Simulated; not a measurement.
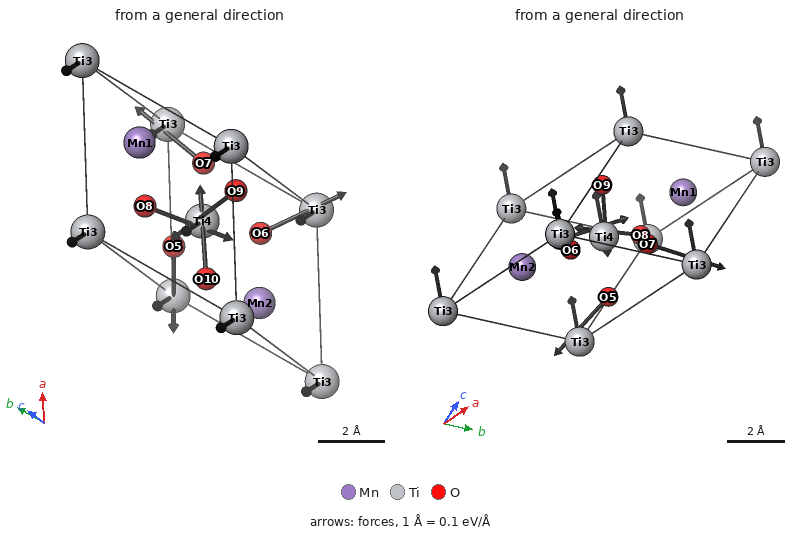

View from two general directions, drawn as a spheres-only model. Thin lines show the cell (the run's own, in a reduced setting), with boundary atoms drawn in all their periodic places. The arrows are the computed forces on the atoms.

System: TiMnO3. The calculation: DFT, PAW plane waves, PBE+U, with plane waves to 420 eV, k-points about 0.36 Å⁻¹ apart, Fermi-Dirac smearing of 0.041 eV, U_eff = 5.11 eV on Mn d, U_eff = 1.22 eV on Ti d, collinear spins.

**Is the structure at a minimum of the energy?**

No. The atoms still feel forces of up to about 0.26 eV/Å, far above a usual threshold of 0.01 to 0.03 eV/Å.

Note that this is a structure as deposited in the Crystallography Open Database, scaled to 103.4 % of the listed volume, and that it hasn't been relaxed. The program was used for an electronic-structure calculation on it.

The run behind this (10 atoms in its input) took 71 s of wall time on 2 threads (processor not recorded). The program was a development build.
